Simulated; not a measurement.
**Si32F (cell charge −1, with a compensating background) (cell with a defect): density, localisation and related maps**

The calculation's input:

```
crystal:
  lattice:
    - [5.470093659, -5.470093659, -5.470093659]
    - [-5.470093659, -5.470093659, 5.470093659]
    - [-5.470093659, 5.470093659, -5.470093659]
  atoms:
    - { symbol: Si, position: [0.5, 0.75, 0.0] }
    - { symbol: Si, position: [0.5, 0.0, 0.75] }
    - { symbol: Si, position: [0.5, 0.25, 0.5] }
    - { symbol: Si, position: [0.25, 0.75, 0.25] }
    - { symbol: Si, position: [0.5, 0.5, 0.25] }
    - { symbol: Si, position: [0.25, 0.0, 0.0] }
    - { symbol: Si, position: [0.25, 0.25, 0.75] }
    - { symbol: Si, position: [0.0, 0.75, 0.5] }
    - { symbol: Si, position: [0.25, 0.5, 0.5] }
    - { symbol: Si, position: [0.0, 0.0, 0.25] }
    - { symbol: Si, position: [0.0, 0.25, 0.0] }
    - { symbol: Si, position: [0.75, 0.75, 0.75] }
    - { symbol: Si, position: [0.0, 0.5, 0.75] }
    - { symbol: Si, position: [0.75, 0.0, 0.5] }
    - { symbol: Si, position: [0.75, 0.25, 0.25] }
    - { symbol: Si, position: [0.75, 0.5, 0.0] }
    - { symbol: Si, position: [0.25, 0.75, 0.0] }
    - { symbol: Si, position: [0.25, 1.0, 0.75] }
    - { symbol: Si, position: [0.25, 0.25, 0.5] }
    - { symbol: Si, position: [0.0, 0.75, 0.25] }
    - { symbol: Si, position: [0.25, 0.5, 0.25] }
    - { symbol: Si, position: [1.0, 1.0, 1.0] }
    - { symbol: Si, position: [0.0, 0.25, 0.75] }
    - { symbol: Si, position: [0.75, 0.75, 0.5] }
    - { symbol: Si, position: [0.0, 0.5, 0.5] }
    - { symbol: Si, position: [0.75, 1.0, 0.25] }
    - { symbol: Si, position: [0.75, 0.25, 0.0] }
    - { symbol: Si, position: [0.5, 0.75, 0.75] }
    - { symbol: Si, position: [0.75, 0.5, 0.75] }
    - { symbol: Si, position: [0.5, 1.0, 0.5] }
    - { symbol: Si, position: [0.5, 0.25, 0.25] }
    - { symbol: Si, position: [0.5, 0.5, 0.0] }
    - { symbol: F, position: [0.6253157258, 0.5096983601, 0.5064981234] }
total_charge: -1
basis:
  ecutwfc: 420
  xc_grid: 2
kpoints:
  mp_grid: { grid: [2, 2, 2], shift: [0.5, 0.5, 0.5] }
hamiltonian:
  xc: pbe
scf:
  occupations: { method: gaussian, width: 0.02 }
output:
  forces: true
  stress: false
  eigenvalues: true
  write_density: true
  write_potential: true
  elf: true
  volumetric_format: npy
relax:
  adjacent_minimum: "off"
  f_tol: 0.02
  max_steps: 60
```

Run with:

```sh
dft run input.yaml --threads 4 --pin off --max-ram 8192MiB --backend cpu --events-out ev --progress --plain --runs-dir out
```

The fields are those of the relaxed geometry.

Theory: DFT PBE, scalar-relativistic, plane waves, PAW.

In a PAW calculation such maps are meaningful between the atoms, not at the nuclei.

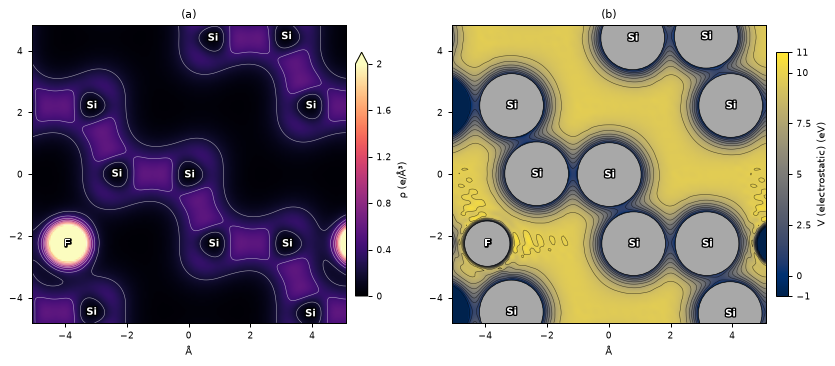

Figure 1. (a) valence pseudo-density; (b) electrostatic potential (local pseudopotential plus Hartree) felt by an electron on the (010) plane of the calculation cell. Grey discs cover the atomic cores in the potential map.

What do the fields say about this system?

Answer.
- Atoms in the plane: Si and F.
- Si–F (2.35 Å): ρ at the midpoint is about 0.25 e/Å³.
- Si–Si (2.36 Å): ρ at the midpoint is about 0.57 e/Å³.
- Between the atoms the lowest density in this plane is 0.02 e/Å³.
- Outside the cores the potential energy rises away from the atoms and is highest about 1.3 Å from the nearest atoms; its zero is arbitrary.

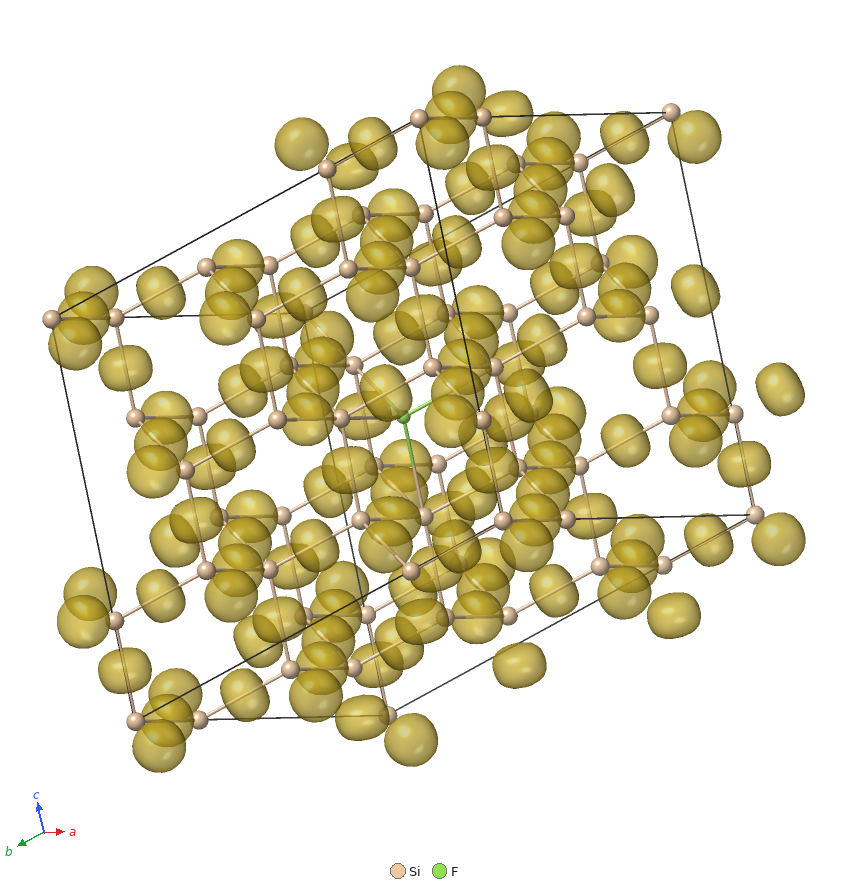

Figure 2. Isosurface of the electron localisation function at 0.85 (yellow), seen at an oblique angle. Core shells and regions of very low density are left out. Sticks mark near contacts.

Where are the electrons localised?

Answer. At this value the surface marks out 64 regions between bonded Si–Si atoms (shared pairs), counted in one cell of 33 atoms. Any copies at cell faces, edges or corners count once. Along the contacts the grid gives the following. Si–F (2.34 Å): the ELF is about 0.15 at the midpoint: no shared electron pair shows on this line. Si–Si (2.36 Å): the ELF peaks at about 0.95 between the atoms (localised, covalent bonding).

Does the calculation make it a metal, or give it a gap?

Answer. It is gapped, with a Kohn–Sham gap of 1.3 eV on the k-point mesh (the band edges may lie off the mesh, which would make the gap smaller).

Cost: the PBE relaxation behind this (33 atoms in its input) needed 74 s of wall time on 4 threads of AMD EPYC 9R14 (Zen 4), with a peak memory of 1.6 GiB. The host was shared, so the time is rough. The program was a development build.
